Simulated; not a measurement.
Start from this file.

```xyz
10
Lattice="3.9724 0.0000 0.0000 0.0000 5.7811 0.0000 0.0000 0.0000 5.8318" Properties=species:S:1:pos:R:3 pbc="T T T"
Ba    0.0000    2.8906    2.9835
Ti    1.9862    2.8906    0.1622
O     0.0000    2.8906    5.7577
O     1.9862    1.4938    1.3691
O     1.9862    4.2873    1.3691
Ba    0.0000    0.0000    0.0676
Ti    1.9862    0.0000    3.0781
O     0.0000    0.0000    2.8418
O     1.9862    4.3844    4.2850
O     1.9862    1.3967    4.2850
```

> Work out the structure from the coordinates.

The solid is BaTiO₃. Space group Amm2 (No. 38), lattice base-centred orthorhombic. In the cell are 2 Ba, 2 Ti, 6 O, which makes 2 formula units. Coordination numbers (contacts within bonding distance): Ba 12, Ti 6 and O 6.

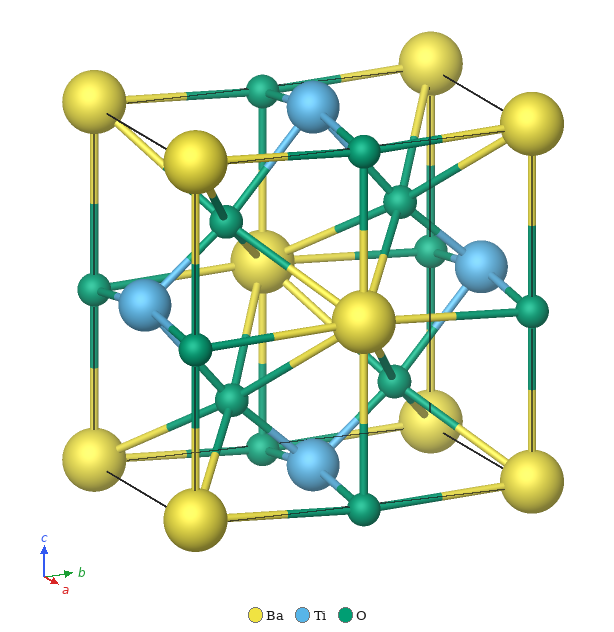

Ball-and-stick representation of a periodic structure, projected slightly off an axis. Atoms at the boundary of the conventional unit cell (the box) are drawn once for each face, edge or corner they touch. Colours: barium yellow, titanium blue, oxygen teal.

The structure comes from a structure as deposited in the Crystallography Open Database. Earlier steps of the study, as a rule a relaxation of our own, may have changed the cell and positions, so they can lie some per cent off the listed ones. A calculation with the program used it as input.

The PBE single point behind this (5 atoms in its input) took 6 s of wall time on 2 threads of Arm Neoverse V2, with a peak memory of 0.37 GiB. Launch command: `dft run input.yaml --threads 2 --pin off --max-ram 5120MiB --backend cpu --events-out ev --progress --plain --runs-dir out`. The host was shared with other jobs. The program was a development build.
